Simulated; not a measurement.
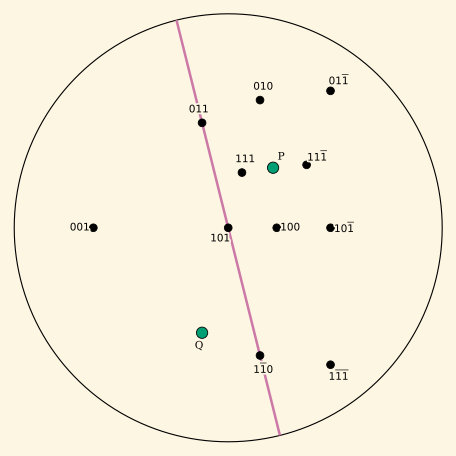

For Sr2H3I, the input geometry of an electronic-structure calculation (not necessarily at equilibrium): stereographic projection of plane normals (upper hemisphere) centred on (1 0 1). Symmetry computed with spglib at a tolerance of 0.002 Å; standard conventional cell.

a = 4.236 Å, b = 4.236 Å, c = 7.674 Å, α = 90.00°, β = 90.00°, γ = 120.00°.

Index the poles marked P, Q.

P is (1 1 0), in four indices (1 1 −2 0), 38.6° from the centre; Q is (1 −1 1), in four indices (1 −1 0 1), 53.6° from the centre.

Which zone does the coloured great circle trace?

The zone [1 1 −1]: its poles satisfy h + k − l = 0.

What is the angle between the normals of (1 1 1) and (1 1 −1), and what are their d_hkl = 1/|g|?

30.9°; d = 2.042 Å and 2.042 Å.

Timing: the HSE06 single point behind this (6 atoms in its input) needed 37 s (wall time) on 4 threads of Arm Neoverse N1, with a peak memory of 1.9 GiB. The host was shared, so the time is rough. The program was a development build.
